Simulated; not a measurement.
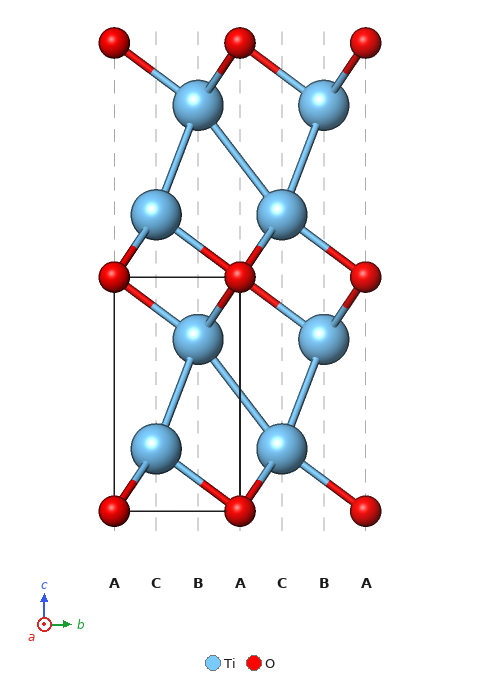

Projection along an edge of the hexagonal mesh, stacking direction c upwards. The dashed lines mark the three columns A (0, 0), B (1/3, 2/3) and C (2/3, 1/3). The sequence starts with the first layer at or above the cell's origin.

The compound is Ti2O (space group P-3m1, No. 164), taken as the end point of a relaxation with DFT PBE, scalar-relativistic, plane waves, PAW.

**List the layers of one repeat.**

O(A) – Ti(C) – Ti(B) (three layers in 4.81 Å).

Timing: a run of the PBE cell relaxation behind this needed 66 s (wall time) on one thread of Intel Xeon Platinum 8259CL (Skylake/Cascade Lake). Shared host; development build.
